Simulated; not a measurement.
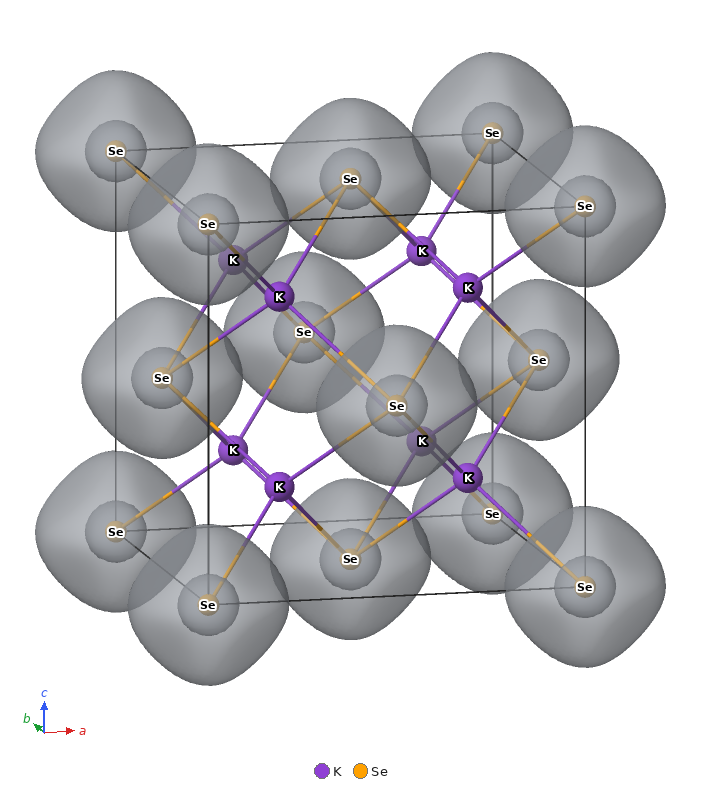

Figure. K$_{2}$Se. Isosurface of the electron localisation function at 0.7 (grey), seen slightly off an axis. Core shells and regions of very low density are left out. Sticks mark near contacts.

Space group Fm-3m; a cell that goes back to a database of computed crystals (as listed there, or changed since), not necessarily the ambient phase.

Method: DFT PBE, scalar-relativistic, plane waves, PAW.

In a PAW calculation such maps are meaningful between the atoms, not at the nuclei.

The calculation's input:

```
crystal:
  lattice:
    - [3.8682801726, 3.8682801726, 0.0]
    - [-3.8682801726, 3.8682801726, 0.0]
    - [0.0, 0.0, 7.7365603452]
  atoms:
    - { symbol: K, position: [0.5, 0.0, 0.75] }
    - { symbol: K, position: [1.0, 0.5, 0.25] }
    - { symbol: K, position: [0.5, 0.0, 0.25] }
    - { symbol: K, position: [0.0, 0.5, 0.75] }
    - { symbol: Se, position: [0.5, 0.5, 0.5] }
    - { symbol: Se, position: [0.0, 0.0, 0.0] }
basis:
  ecutwfc: 420
kpoints:
  mp_grid: { grid: [6, 6, 4] }
hamiltonian:
  xc: pbe
scf:
  occupations: { method: gaussian, width: 0.02 }
output:
  forces: true
  stress: true
  eigenvalues: true
  write_density: true
  write_potential: true
  elf: true
  volumetric_format: npy
relax:
  adjacent_minimum: "off"
  f_tol: 0.015
  max_steps: 60
  cell: { stress_tol: 0.15 }
```

Launched as:

```sh
dft run input.yaml --threads 1 --pin off --max-ram 2560MiB --backend cpu --events-out ev --progress --plain --runs-dir out
```

Below, planes, directions and counts refer to the conventional cell (a = 7.74 Å, b = 7.74 Å, c = 7.74 Å, α = 90.00°, β = 90.00°, γ = 90.00°).

The fields are those of the relaxed geometry.

**What do the ELF domains correspond to?**

At this value the surface marks out four regions wrapped around Se (the valence shell of each), counted in one cell of 12 atoms. Any copies at cell faces, edges or corners count once. Profiles from the grid: K–Se (3.35 Å): the ELF is about 0.20 at the midpoint and 0.05 at its lowest between the atoms; an ionic contact with no shared pair.

**Metal or insulator at this level of theory?**

It is gapped, with a Kohn–Sham gap of 2.1 eV at the computed k-points, an upper bound to the gap of this method.

Run time: the PBE cell relaxation behind this (6 atoms in its input) needed 18 s on one thread of Intel Xeon 6975P-C (Granite Rapids), with a peak memory of 0.59 GiB. The host was shared, so the time is rough. The program was a development build.
